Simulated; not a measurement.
TaN: several calculations on one system

Part 1: One mode

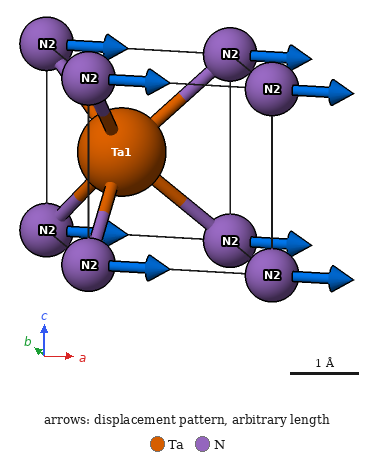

One vibrational mode of a crystal of TaN relaxed at 30 GPa at the zone centre. The blue arrows are the displacements of the atoms (eigenvector over the root of the mass), of arbitrary overall length and sign. Style: ball-and-stick. Shown: the cell of the calculation, slightly off an axis.

These are results of an electronic-structure code, DFT LDA, scalar-relativistic, plane waves, PAW, not measurements.

Input file:
```yaml
crystal:
  lattice:
    - [2.8371000754, 0.0, 0.0]
    - [-1.4185500377, 2.4570007384, 0.0]
    - [0.0, 0.0, 2.7953070436]
  atoms:
    - { symbol: Ta, position: [0.3333333333, 0.6666666667, 0.5] }
    - { symbol: "N", position: [0.0, 0.0, 0.0] }
basis:
  ecutwfc: 420
kpoints:
  mp_grid: { grid: [18, 18, 14] }
hamiltonian:
  xc: lda
scf:
  occupations: { method: fermi_dirac, width: 0.15 }
output:
  eigenvalues: true
phonons:
  method: dfpt
  eigenvectors: true
```

Launched with:
```bash
dft run input.yaml --threads 1 --pin off --max-ram 3072MiB --backend cpu --events-out ev --progress --plain --runs-dir out
```

The frequencies depend somewhat on the k-mesh and the smearing.

Give the symmetry, activity and frequency of this mode.

Answer. This is the E′ mode (doubly degenerate; one member of the set is drawn) at 18.1 THz, the lowest optical level, infrared- and Raman-active by symmetry. The N sublattice moves against the Ta sublattice, along a; the kinetic energy is shared as N 93 %, Ta 7 %. In this calculation the crystal has no gap, so free carriers would screen its infrared response.

Part 2: One mode

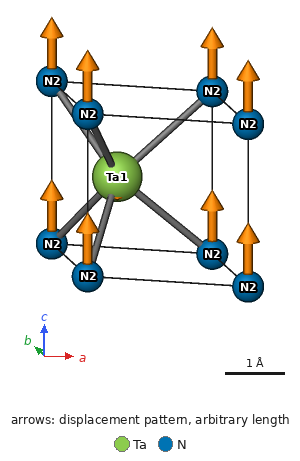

One vibrational mode of crystalline TaN relaxed at 20 GPa at the zone centre. The orange arrows are the displacements of the atoms (eigenvector over the root of the mass), of arbitrary overall length and sign. Style: ball-and-stick. Shown: the cell of the calculation, slightly off an axis.

All numbers below come from DFT PBEsol, scalar-relativistic, plane waves, PAW.

Input
```yaml
crystal:
  lattice:
    - [2.8731337852, 0.0, 0.0]
    - [-1.4365668926, 2.4882068464, 0.0]
    - [0.0, 0.0, 2.8290045573]
  atoms:
    - { symbol: Ta, position: [0.3333333333, 0.6666666667, 0.5] }
    - { symbol: "N", position: [0.0, 0.0, 0.0] }
basis:
  ecutwfc: 420
kpoints:
  mp_grid: { grid: [18, 18, 14] }
hamiltonian:
  xc: pbesol
scf:
  occupations: { method: fermi_dirac, width: 0.15 }
output:
  eigenvalues: true
phonons:
  method: dfpt
  eigenvectors: true
```

Launched with:
```bash
dft run input.yaml --threads 1 --pin off --max-ram 3072MiB --backend cpu --events-out ev --progress --plain --runs-dir out
```

The frequencies depend somewhat on the k-mesh and the smearing.

**Give the symmetry, activity and frequency of this mode.**

This is the A₂″ mode at 618 cm⁻¹, the highest optical level, infrared-active by symmetry. The N sublattice moves against the Ta sublattice, along c; the kinetic energy is shared as N 93 %, Ta 7 %. In this calculation the crystal has no gap, so free carriers would screen its infrared response.

Part 3: Softest mode

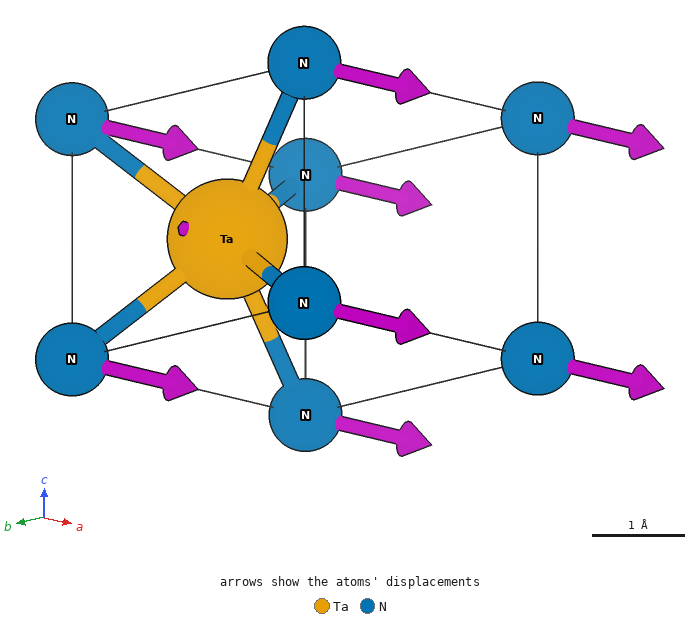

The lowest optical mode of a crystal of TaN relaxed at 6 GPa, space group P-6m2 (No. 187), at the zone centre. Displacements are drawn as purple arrows; their common scale and sign are arbitrary. Style: ball-and-stick. Shown: the cell of the calculation, from a free direction.

Method: DFT PBE, scalar-relativistic, plane waves, PAW. (plane-wave cutoff 420 eV; k-point mesh 18 × 18 × 14; occupations fermi dirac; smearing width 0.15 eV; target pressure 6 GPa; no spin polarisation)

The frequencies depend somewhat on the k-mesh and the smearing.

Is the structure stable against all modes at this point?

Answer. Yes: this softest mode has a real frequency, and so have all others here. That speaks for this wave vector alone: the rest of the zone isn't judged here. This is the E′ mode (doubly degenerate; one member of the set is drawn) at 526 cm⁻¹, the lowest optical level, infrared- and Raman-active by symmetry. The N sublattice moves against the Ta sublattice, along a; the kinetic energy is shared as N 93 %, Ta 7 %. In this calculation the crystal has no gap, so free carriers would screen its infrared response.

Wall time of the runs: LDA phonon run, 2.4 min; PBEsol phonon run, 2.6 min; PBE phonon run, 2.7 min. They ran on one thread of Intel Xeon at 2.5 GHz (Skylake/Cascade Lake). This isn't a like-for-like benchmark. The hosts were shared with other jobs. The program was a development build.
